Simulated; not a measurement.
# SiO$_{2}$: geometry relaxation (part 2 of 2)

SiO$_{2}$ (I-42d, 12 atoms in the cell); DFT LDA, scalar-relativistic, plane waves, PAW, no spin polarisation; cutoff 420 eV, 6×6×4 k-mesh, Gaussian smearing of 0.02 eV. The structure derives from a Materials Project entry. It belongs to a series of runs on one base structure; here: equal strain along all axes, cell held, atoms relaxed: -4.5 %.

Geometry of the input (Å; fractional positions):
```
4.7071  0.0000  0.0000
0.0000  4.7071  0.0000
0.0000  0.0000  6.9608
Si 0.0000  0.0000  0.0000
Si 0.0000  0.5000  0.2500
Si 0.5000  0.5000  0.5000
Si 0.5000  0.0000  0.7500
O  0.1278  0.2500  0.1250
O  0.2500  0.6278  0.3750
O  0.7500  0.3722  0.3750
O  0.8722  0.7500  0.1250
O  0.6278  0.7500  0.6250
O  0.7500  0.1278  0.8750
O  0.2500  0.8722  0.8750
O  0.3722  0.2500  0.6250
```

**Output, continued**
```
--- Forces (eV/Å), atoms counted from 1 ---
  atom   1  Si    -0.00000000     0.00000000    -0.00000000
  atom   2  Si    -0.00000000     0.00000000     0.00000000
  atom   3  Si    -0.00000000     0.00000000    -0.00000000
  atom   4  Si    -0.00000000     0.00000000     0.00000000
  atom   5  O     -0.00032984     0.00000000    -0.00000000
  atom   6  O     -0.00000000    -0.00032984     0.00000000
  atom   7  O      0.00000000     0.00032984    -0.00000000
  atom   8  O      0.00032984     0.00000000     0.00000000
  atom   9  O     -0.00032984     0.00000000    -0.00000000
  atom  10  O     -0.00000000    -0.00032984     0.00000000
  atom  11  O      0.00000000     0.00032984    -0.00000000
  atom  12  O      0.00032984     0.00000000     0.00000000
  max |Σ_I F_I| component: 2.36e-17 eV/Å
--- Stress (GPa, compression-positive) ---
        3.155553       0.000000      -0.000000
        0.000000       3.155553      -0.000000
       -0.000000      -0.000000       5.439769
  P = ⅓ Tr σ = 3.9170 GPa (39.170 kbar)
--- Band table (eV; the first three rows and the last of 30) ---
  k-point 0: bands = ["-17.4980", "-16.3891", "-16.3891", "-15.2609", "-15.2609", "-15.1925", "-15.1925", "-14.9493", "-6.9840", "-4.9961", "-4.9961", "-3.8354", "-3.8354", "-3.2653", "-3.0628", "-3.0628", "-1.2248", "-0.9082", "-0.9082", "-0.3377", "-0.3377", "-0.2849", "0.0176", "0.0176", "0.2559", "0.2559", "0.3363", "0.4252", "1.4054", "1.4054", "1.4158", "1.4158", "7.7265", "10.0640", "10.8383", "10.8383", "10.9686", "10.9686", "13.2208", "13.2208", "13.8380", "14.0587", "14.0587", "14.1375"]
  k-point 1: bands = ["-17.4208", "-16.8403", "-15.8928", "-15.2511", "-15.2511", "-15.2027", "-15.2027", "-15.0787", "-6.8188", "-5.7199", "-4.3092", "-3.7413", "-3.7413", "-3.3944", "-3.2021", "-3.2021", "-1.1235", "-0.8661", "-0.7185", "-0.3772", "-0.3735", "-0.2070", "-0.2070", "0.1657", "0.2087", "0.2087", "0.3064", "0.4100", "1.3875", "1.3875", "1.3915", "1.3915", "8.0832", "10.0465", "10.2350", "10.9867", "11.1565", "11.1565", "12.5162", "12.5162", "13.8154", "13.8790", "14.4026", "14.7135"]
  k-point 2: bands = ["-17.1953", "-17.1953", "-15.4245", "-15.4245", "-15.2270", "-15.2270", "-15.2270", "-15.2270", "-6.3651", "-6.3651", "-3.7562", "-3.7562", "-3.4928", "-3.4928", "-3.4928", "-3.4928", "-0.8701", "-0.8701", "-0.5627", "-0.5627", "-0.2993", "-0.2993", "0.0417", "0.0417", "0.0417", "0.0417", "0.4221", "0.4221", "1.3687", "1.3687", "1.3687", "1.3687", "8.9784", "8.9784", "10.6437", "10.6437", "11.6977", "11.6977", "11.6977", "11.6977", "13.7964", "13.7964", "14.4564", "14.4564"]
  k-point 29: bands = ["-16.4429", "-16.4429", "-16.4429", "-16.4429", "-15.1687", "-15.1687", "-15.1687", "-15.1687", "-5.3217", "-5.3217", "-5.3217", "-5.3217", "-3.0688", "-3.0688", "-3.0688", "-3.0688", "-1.2379", "-1.2379", "-1.2379", "-1.2379", "-0.0585", "-0.0585", "-0.0585", "-0.0585", "0.7882", "0.7882", "0.7882", "0.7882", "1.2690", "1.2690", "1.2690", "1.2690", "11.3372", "11.3372", "11.3372", "11.3372", "11.6910", "11.6910", "11.6910", "11.6910", "12.7924", "12.7924", "12.7924", "12.7924"]
--- Relaxed structure (5 steps of the walk, 5 accepted, 0 SCFs on fresh bases) ---
  F+E_penalty+E_count = -6890.49491122 eV   max|allowed force component| = 3.298e-4 eV/Å
  atoms:
    - { symbol: Si, position: [-3.0711198848096303e-19, -4.2995678387334807e-19, 7.666393865055635e-35] }
    - { symbol: Si, position: [-3.071119884809631e-19, 0.5, 0.25000000000000006] }
    - { symbol: Si, position: [0.5, 0.5, 0.5000000000000001] }
    - { symbol: Si, position: [0.5, -4.2995678387334797e-19, 0.7500000000000001] }
    - { symbol: O, position: [0.1408286150111041, 0.25, 0.12500000000000003] }
    - { symbol: O, position: [0.25, 0.6408286150111041, 0.37500000000000006] }
    - { symbol: O, position: [0.75, 0.35917138498889595, 0.37500000000000006] }
    - { symbol: O, position: [0.8591713849888958, 0.75, 0.12500000000000003] }
    - { symbol: O, position: [0.6408286150111041, 0.75, 0.6250000000000001] }
    - { symbol: O, position: [0.75, 0.1408286150111041, 0.8750000000000001] }
    - { symbol: O, position: [0.25, 0.8591713849888958, 0.8750000000000001] }
    - { symbol: O, position: [0.3591713849888959, 0.25, 0.6250000000000001] }
```

**Trajectory as extended XYZ (Å, eV, eV/Å), 5 frames, from step=1 to step=5**
```
12
Lattice="4.7071 0.0000 0.0000 0.0000 4.7071 0.0000 0.0000 0.0000 6.9608" Properties=species:S:1:pos:R:3:forces:R:3 step=1 energy=-6890.31764
Si    0.0000    0.0000    0.0000    0.0000   0.0000   0.0000
Si    0.0000    2.3535    1.7402    0.0000   0.0000   0.0000
Si    2.3535    2.3535    3.4804    0.0000   0.0000   0.0000
Si    2.3535    0.0000    5.2206    0.0000   0.0000   0.0000
O     0.6014    1.1768    0.8701    0.7091   0.0000   0.0000
O     1.1768    2.9550    2.6103    0.0000   0.7091   0.0000
O     3.5303    1.7521    2.6103    0.0000  -0.7091   0.0000
O     4.1057    3.5303    0.8701   -0.7091   0.0000   0.0000
O     2.9550    3.5303    4.3505    0.7091   0.0000   0.0000
O     3.5303    0.6014    6.0907    0.0000   0.7091   0.0000
O     1.1768    4.1057    6.0907    0.0000  -0.7091   0.0000
O     1.7521    1.1768    4.3505   -0.7091   0.0000   0.0000
12
Lattice="4.7071 0.0000 0.0000 0.0000 4.7071 0.0000 0.0000 0.0000 6.9608" Properties=species:S:1:pos:R:3:forces:R:3 step=2 energy=-6890.38249
Si    0.0000    0.0000    0.0000    0.0000   0.0000   0.0000
Si    0.0000    2.3535    1.7402    0.0000   0.0000   0.0000
Si    2.3535    2.3535    3.4804    0.0000   0.0000   0.0000
Si    2.3535    0.0000    5.2206    0.0000   0.0000   0.0000
O     0.6141    1.1768    0.8701    0.5692   0.0000   0.0000
O     1.1768    2.9676    2.6103    0.0000   0.5692   0.0000
O     3.5303    1.7395    2.6103    0.0000  -0.5692   0.0000
O     4.0930    3.5303    0.8701   -0.5692   0.0000   0.0000
O     2.9676    3.5303    4.3505    0.5692   0.0000   0.0000
O     3.5303    0.6141    6.0907    0.0000   0.5692   0.0000
O     1.1768    4.0930    6.0907    0.0000  -0.5692   0.0000
O     1.7395    1.1768    4.3505   -0.5692   0.0000   0.0000
12
Lattice="4.7071 0.0000 0.0000 0.0000 4.7071 0.0000 0.0000 0.0000 6.9608" Properties=species:S:1:pos:R:3:forces:R:3 step=3 energy=-6890.49365
Si    0.0000    0.0000    0.0000    0.0000   0.0000   0.0000
Si    0.0000    2.3535    1.7402    0.0000   0.0000   0.0000
Si    2.3535    2.3535    3.4804    0.0000   0.0000   0.0000
Si    2.3535    0.0000    5.2206    0.0000   0.0000   0.0000
O     0.6680    1.1768    0.8701   -0.0616   0.0000   0.0000
O     1.1768    3.0215    2.6103    0.0000  -0.0616   0.0000
O     3.5303    1.6856    2.6103    0.0000   0.0616   0.0000
O     4.0391    3.5303    0.8701    0.0616   0.0000   0.0000
O     3.0215    3.5303    4.3505   -0.0616   0.0000   0.0000
O     3.5303    0.6680    6.0907    0.0000  -0.0616   0.0000
O     1.1768    4.0391    6.0907    0.0000   0.0616   0.0000
O     1.6856    1.1768    4.3505    0.0616   0.0000   0.0000
12
Lattice="4.7071 0.0000 0.0000 0.0000 4.7071 0.0000 0.0000 0.0000 6.9608" Properties=species:S:1:pos:R:3:forces:R:3 step=4 energy=-6890.49491
Si    0.0000    0.0000    0.0000    0.0000   0.0000   0.0000
Si    0.0000    2.3535    1.7402    0.0000   0.0000   0.0000
Si    2.3535    2.3535    3.4804    0.0000   0.0000   0.0000
Si    2.3535    0.0000    5.2206    0.0000   0.0000   0.0000
O     0.6629    1.1768    0.8701   -0.0003   0.0000   0.0000
O     1.1768    3.0164    2.6103    0.0000  -0.0003   0.0000
O     3.5303    1.6907    2.6103    0.0000   0.0003   0.0000
O     4.0442    3.5303    0.8701    0.0003   0.0000   0.0000
O     3.0164    3.5303    4.3505   -0.0003   0.0000   0.0000
O     3.5303    0.6629    6.0907    0.0000  -0.0003   0.0000
O     1.1768    4.0442    6.0907    0.0000   0.0003   0.0000
O     1.6907    1.1768    4.3505    0.0003   0.0000   0.0000
12
Lattice="4.7071 0.0000 0.0000 0.0000 4.7071 0.0000 0.0000 0.0000 6.9608" Properties=species:S:1:pos:R:3:forces:R:3 step=5 energy=-6890.49491
Si    0.0000    0.0000    0.0000    0.0000   0.0000   0.0000
Si    0.0000    2.3535    1.7402    0.0000   0.0000   0.0000
Si    2.3535    2.3535    3.4804    0.0000   0.0000   0.0000
Si    2.3535    0.0000    5.2206    0.0000   0.0000   0.0000
O     0.6629    1.1768    0.8701   -0.0003   0.0000   0.0000
O     1.1768    3.0164    2.6103    0.0000  -0.0003   0.0000
O     3.5303    1.6907    2.6103    0.0000   0.0003   0.0000
O     4.0442    3.5303    0.8701    0.0003   0.0000   0.0000
O     3.0164    3.5303    4.3505   -0.0003   0.0000   0.0000
O     3.5303    0.6629    6.0907    0.0000  -0.0003   0.0000
O     1.1768    4.0442    6.0907    0.0000   0.0003   0.0000
O     1.6907    1.1768    4.3505    0.0003   0.0000   0.0000
```

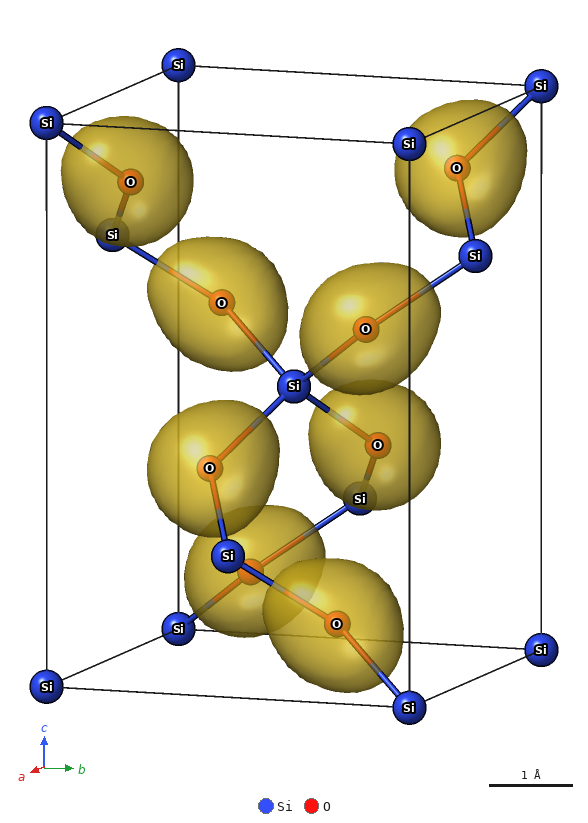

**Figure 1.** Isosurface of the valence charge density (pseudo) at 0.8 e/Å³ (yellow), seen slightly off an axis. Sticks mark near contacts. The outline is the cell set on symmetry axes. At this value the density breaks into separate islands; it holds about 65 % of the electrons treated as valence. On the grid the lowest density along these lines, outside the cores, is 1.1 e/Å³ (Si–O, 1.61 Å). The plotted fields are those of the smooth pseudo-waves, so they aren't physical inside the PAW spheres.

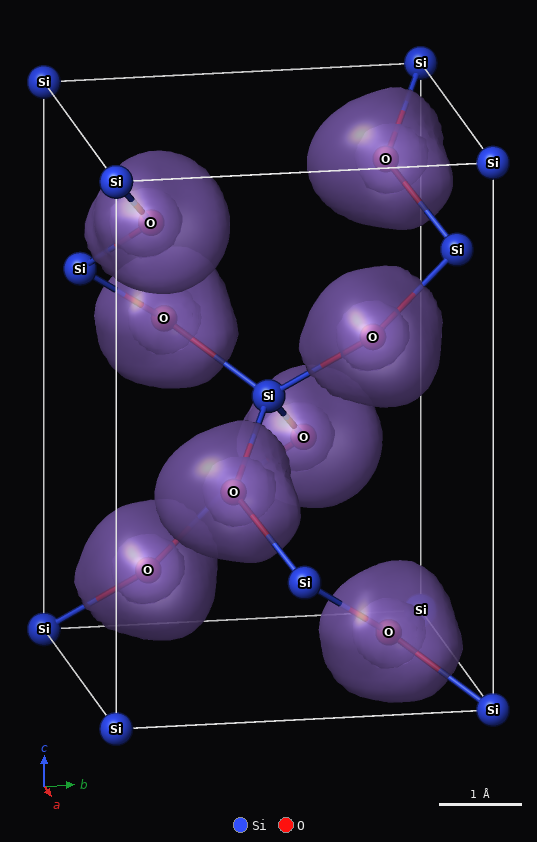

**Figure 2.** Isosurface of the electron localisation function at 0.75 (purple), seen slightly off an axis. Only the valence region is drawn (cores and ρ < 0.01 e/Å³ removed). Sticks mark near contacts. The outline is the cell set on symmetry axes.

**Key numbers**

| quantity | value |
| --- | --- |
| outcome | converged |
| space group (tolerance 0.01 Å) | I-42d (122) |
| electrons treated | 64 |
| free energy | −6890.4949 eV |
| Fermi energy | 4.575 eV |
| gap on the k-point mesh | 6.30 eV |
| pressure | 3.92 GPa |
| final volume | 154.23 Å³ |
| largest force (length of the vector) at the end | under 0.001 eV/Å |
| final cell | a = 4.707 Å, b = 4.707 Å, c = 6.961 Å, α = 90.00°, β = 90.00°, γ = 90.00° |
| hardware | 1 thread of Oxide Virtual Turin-like (Zen 5), 32 GiB of memory available, shared host |
| wall time | 66 s |
| peak memory | 0.47 GiB |

**Notes**

Warnings of the run: the SCF threshold is looser than advised for the printed stress.
